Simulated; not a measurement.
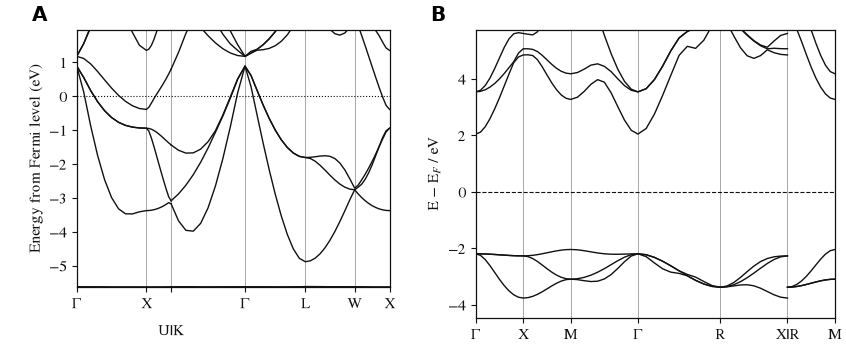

Two computed band structures (energies from the Fermi level, put mid-gap where there is a gap).

**Match each plot to its system.**
1. RbBr, space group Pm-3m, 2 atoms in the cell; PBE, the program
2. LuBi, space group Fm-3m (No. 225), 2 atoms in the cell, rocksalt type; PBE, the program

A is 2 (LuBi: metal, path Γ–X–U|K–Γ–L–W–X); B is 1 (RbBr: gap 4.1 eV, path Γ–X–M–Γ–R–X|R–M).

Of two timed runs behind this (PBE band structure; inputs of 2 atoms), the shorter took 2.6 s of wall time and the longer 5.2 s, on 2 threads of Arm Neoverse N1. The hosts were shared, so the times are rough. The program was a development build.
